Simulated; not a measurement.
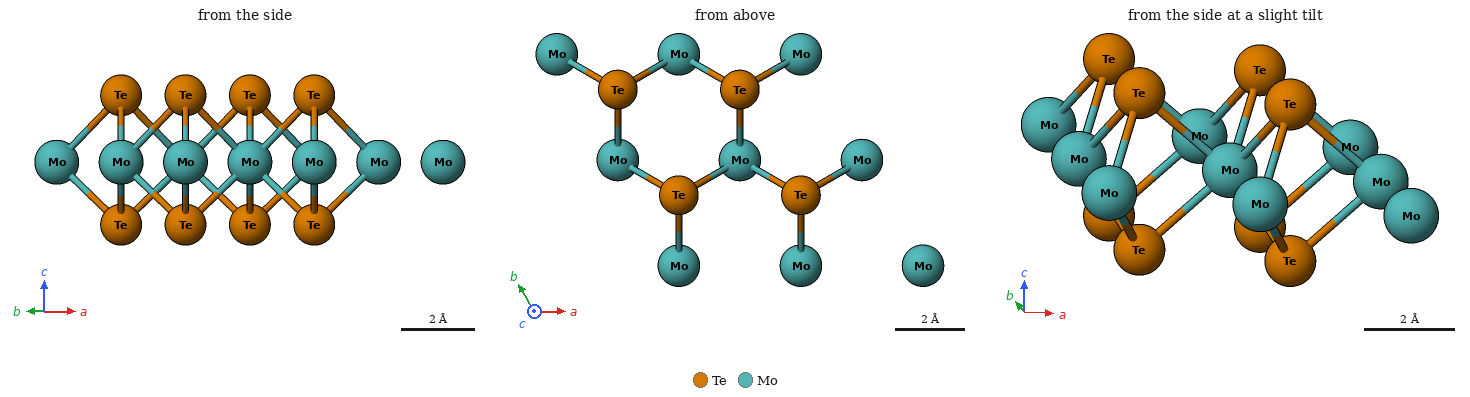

A ball-and-stick picture of a periodic sheet, seen from the side, from above and from the side at a slight tilt. The surface normal points up in side views; the vacuum is left out. 2×2 cells are drawn in the plane, with atoms at the edges repeated.

The cell holds 2 Te, 1 Mo.

### How is each face terminated?

The top face ends in Te, the bottom face in Te. The two faces are alike.

### What is the slab's thickness, atom centre to atom centre?

About 3.6 Å from the lowest to the highest atom.

### Count the planes and say what each contains, starting at the top.

Three planes: Te / Mo / Te.

### What is bonded to what?

Te is coordinated by three Mo in a trigonal pyramidal arrangement at about 2.7 to 2.8 Å. Mo bonds to six Te in a trigonal prismatic arrangement at about 2.7 to 2.8 Å. The contacts within bonding distance build Te2Mo layers parallel to the surface.

Provenance: a structure listed in the Materials Project. The cell was then strained or its atoms displaced on purpose. It went into a calculation with the program.

At this level of theory the run's own cell isn't at rest (forces up to 1.3 eV/Å), so its distances can differ from those at equilibrium, the more so the softer the solid.

The r2SCAN single point behind this (3 atoms in its input) took 86 s of wall time on one thread of Intel Xeon at 2.5 GHz (Skylake/Cascade Lake), with a peak memory of 0.83 GiB. Launch command: `dft run input.yaml --threads 1 --pin off --max-ram 2560MiB --backend cpu --events-out ev --progress --plain --runs-dir out`. The host was shared with other jobs. The program was a development build.
